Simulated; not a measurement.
System: MoP.

Space group P-6m2; the calculation finds a residual pressure of about −7 GPa at this fixed cell.

```
CELL_PARAMETERS angstrom
3.22300 0.00000 0.00000
-1.61150 2.79120 0.00000
0.00000 0.00000 3.19100
ATOMIC_POSITIONS crystal
Mo 0.00000 0.00000 0.00000
P 0.33333 0.66667 0.50000
```

All numbers below come from DFT LDA, scalar-relativistic, plane waves, PAW.

Question: Which states lie at the band edges, or at the Fermi level if it is a metal?

Answer: The calculation finds no gap at the Fermi level. The states at the Fermi level: Mo 4d (85 %) and P 3p (10 %) by Löwdin projection on a minimal orbital set; in space Mo about 75 % and P about 25 %.

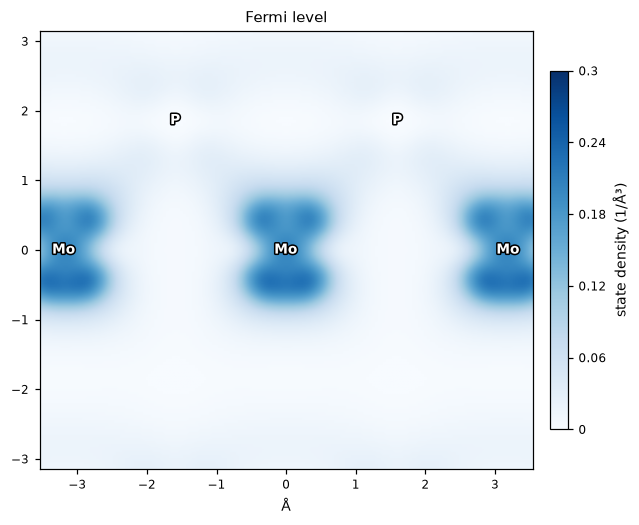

Computed densities of these states (window −0.25 to +0.25 eV about the Fermi level) on the (110) plane of the conventional cell.

In a PAW calculation such maps are meaningful between the atoms, not at the nuclei.

Time and hardware: of two timed runs behind this (inputs of 2 atoms), the shorter took 2.7 s of wall time and the longer 23 s, on one thread of Intel Xeon 6975P-C (Granite Rapids). The hosts were shared, and the program was a development build.
